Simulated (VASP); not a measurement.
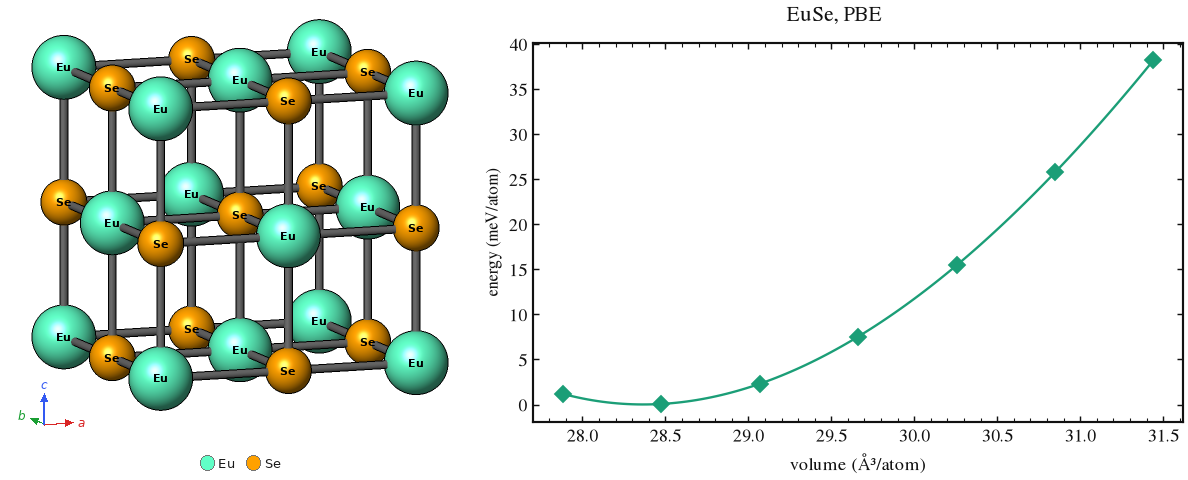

The figure shows the energy against volume for EuSe, space group Fm-3m (No. 225). The conventional cell is drawn beside the plot.

The given structure:
```yaml
crystal:
  lattice:
    - [0.00000, 3.09550, 3.09550]
    - [3.09550, 0.00000, 3.09550]
    - [3.09550, 3.09550, 0.00000]
  atoms:
    - { symbol: Eu, position: [0.00000, 0.00000, 0.00000] }
    - { symbol: Se, position: [0.50000, 0.50000, 0.50000] }
```

Computed with VASP 6.6.1: plane-wave DFT, collinear spins; energies at scaled volumes of the given cell, shape and fractions fixed, counted from the fit's minimum, third-order Birch-Murnaghan fit. Level: PBE, collinear spin.

| setting | value |
| --- | --- |
| k mesh | 8×8×8 |
| occupations | Fermi–Dirac |
| smearing width | 0.05 eV |
| potentials | VASP PAW PBE potentials, recommended |
| wave cutoff | 520 eV |

This calculation gives: equilibrium volume 28.37 Å³/atom and bulk modulus 44.2 GPa.

Now Se is replaced by N on all its sites, which gives EuN in the same structure. The second calculation uses k mesh 9×9×9. Predict the effect.

The equilibrium volume falls from 28.37 to 16.07 Å³/atom (−43 %) and the bulk modulus rises from 44.2 to 117.1 GPa (+165 %).

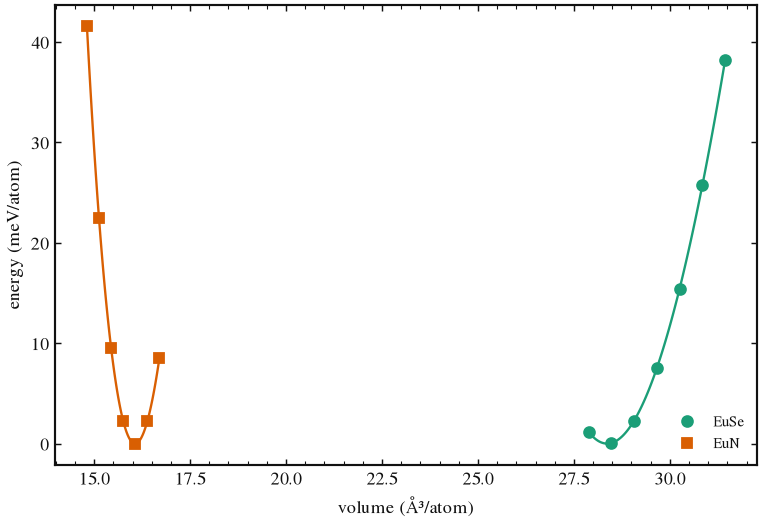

The two results together.

V0 and the bulk modulus come from third-order Birch–Murnaghan fits.

Wall-clock times with 2 atoms in the input: PBE equation of state (14 runs), 58 s to 13 min each; PBE single point (2 runs), 94 s to 2 min each. They ran on one MPI rank of Intel Xeon Platinum 8488C (Sapphire Rapids) or Intel Xeon Platinum 8559C (Emerald Rapids). Launch command: `mpirun -np 1 vasp_std > vasp.out`. The times give a sense of scale, and aren't a controlled comparison. The hosts were shared with other jobs, which can slow a run.
